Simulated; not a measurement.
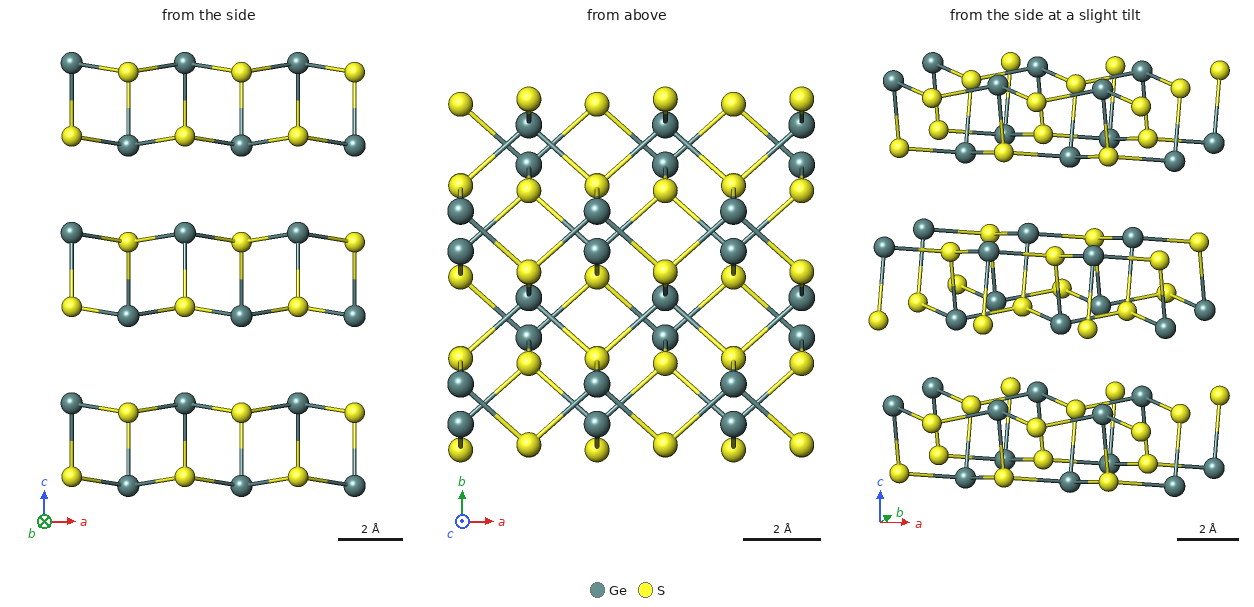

A ball-and-stick picture of a periodic slab, seen from the side, from above and from the side at a slight tilt. The surface normal points up in side views; the vacuum is left out. 3×2 cells are drawn in the plane, with atoms at the edges repeated.

The cell holds 6 Ge, 6 S. The slab was cut from bulk GeS (Pnma).

Q: How is each face terminated?

A: The top face ends in Ge and S, the bottom face in Ge and S. The two faces are alike.

Q: What height do the atoms span?

A: About 13 Å from the lowest to the highest atom.

Q: State the number of planes and their content from above.

A: Six planes: GeS / GeS / GeS / GeS / GeS / GeS.

Q: What facet is shown?

A: (1 0 0).

Calculation details: DFT r2SCAN, scalar-relativistic, plane waves, PAW; a basis cut at 500 eV, k-points on an 8×6×1 grid, Gaussian smearing of 0.05 eV, no spin polarisation.

Q: How far below the vacuum level of the top face are the band edges?

A: The valence edge lies 5.03 eV below it (ionisation potential) and the conduction edge 3.46 eV (electron affinity). These are Kohn-Sham band edges, only estimates of the true removal and addition energies, and on cut faces they can belong to dangling-bond states in place of the bulk bands.

It goes back to a structure based on an entry of the Crystallography Open Database, from which, or from its relaxed cell, a slab was cut. The atoms were relaxed in a fixed cell with DFT r2SCAN, scalar-relativistic, plane waves, PAW.

The r2SCAN relaxation behind this (12 atoms in its input) took 6.3 min on 2 threads of Intel Xeon Platinum 8259CL (Skylake/Cascade Lake), with a peak memory of 2 GiB. The command was `dft run input.yaml --threads 2 --pin off --max-ram 5120MiB --backend cpu --events-out ev --progress --plain --runs-dir out`. The host was shared, so the time is rough. The program was a development build.
